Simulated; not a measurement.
A periodic structure is given below.

```yaml
crystal:
  lattice:
    - [2.46601, 0.00000, 0.00000]
    - [0.00000, 2.46601, 0.00000]
    - [0.00000, 0.00000, 7.06346]
  atoms:
    - { symbol: Fe, position: [0.00000, 0.00000, 0.00000] }
    - { symbol: Co, position: [0.50000, 0.50000, 0.74540] }
    - { symbol: Co, position: [0.00000, 0.00000, 0.50000] }
    - { symbol: Co, position: [0.50000, 0.50000, 0.25460] }
```

> Characterise the structure given above.

Formula: FeCo₃. It belongs to space group P4/mmm (No. 123) and has a primitive tetragonal lattice. One cell contains 1 Fe, 3 Co, 4 atoms in all. Around each Fe lie eight Co and four Fe in a cuboctahedral arrangement (2.50 Å to Co, 2.47 Å to Fe). Co takes two kinds of site: 2h with eight Co and four Fe in a cuboctahedral arrangement (2.46 to 2.47 Å to Co, 2.50 Å to Fe); 1b with twelve Co in a cuboctahedral arrangement at 2.46 to 2.47 Å. The bonds build a three-dimensional framework.

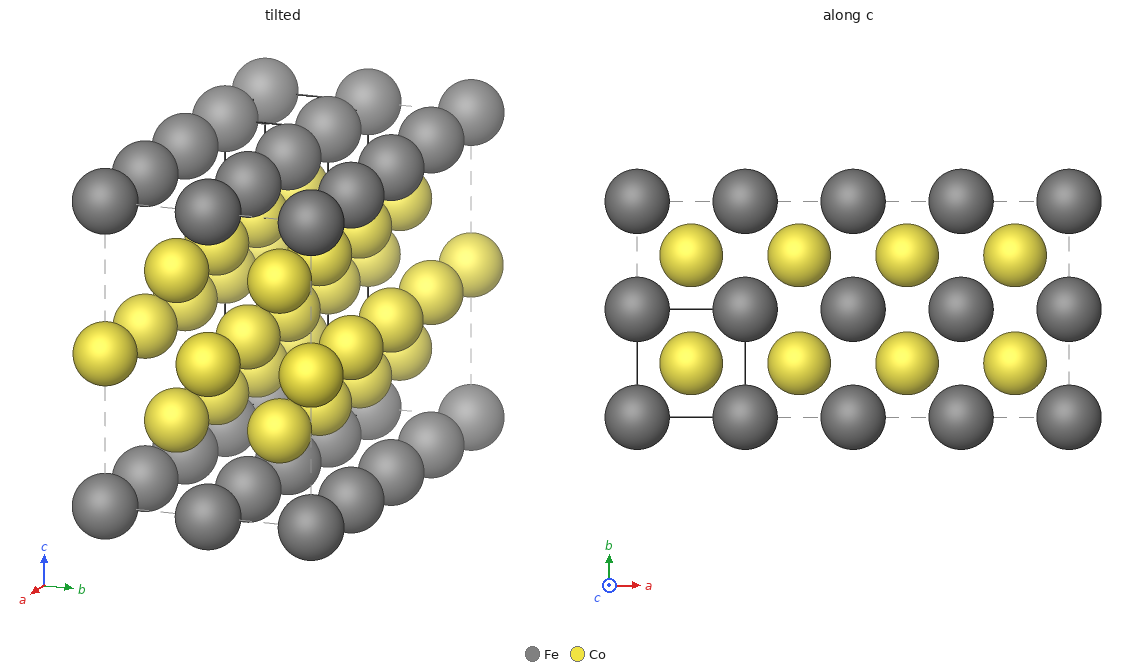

Spheres-only representation of a periodic structure, projected slightly off an axis and along the c axis. A 4×2×1 array of cells is drawn; the conventional unit cell has the solid edges. Colours: iron grey, cobalt yellow.

The starting point was a structure listed in the Materials Project. Earlier steps of the study may have refined or changed the cell and positions. A calculation with the program used it as input.
